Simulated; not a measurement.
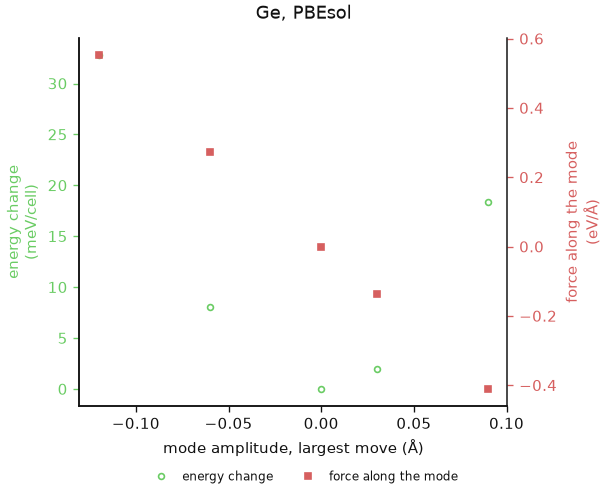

The plot gives the computed energy change and force along the mode against mode amplitude for Ge, space group P6_3/mmc (No. 194).

Cell as given: a = 4.004 Å, b = 4.004 Å, c = 13.145 Å, α = 90.00°, β = 90.00°, γ = 120.00°; 8 atoms.

Method: a normal mode of the cell frozen into a crystal at growing amplitude, by plane-wave density functional theory with PAW datasets, free energies less that of the undisturbed cell; scalar-relativistic. Level: PBEsol, no spin polarisation.

wave cutoff 420 eV; k mesh 12×12×4; occupations Gaussian; smearing width 0.15 eV; k shift (0, 0, 0) (mesh steps); start relaxed.

The numbers behind the figure:

```
mode amplitude, largest move (Å)  energy change (meV/cell)  force along the mode (eV/Å)
                           -0.12                      32.8                       0.5530
                           -0.06                       8.1                       0.2722
                            0.00                       0.0                       0.0000
                            0.03                       2.0                      -0.1355
                            0.09                      18.4                      -0.4109
```

Cost: 5 of the runs behind this (PBEsol single point; inputs of 8 atoms) needed 59 s to 3.7 min of wall time each (median 3.6 min), on 2 threads of Intel Xeon at 2.5 GHz (Skylake/Cascade Lake). Launch command: `dft run input.yaml --threads 2 --pin off --max-ram 5120MiB --backend cpu --events-out ev --progress --plain --runs-dir out`. The hosts were shared with other jobs. The program was a development build.
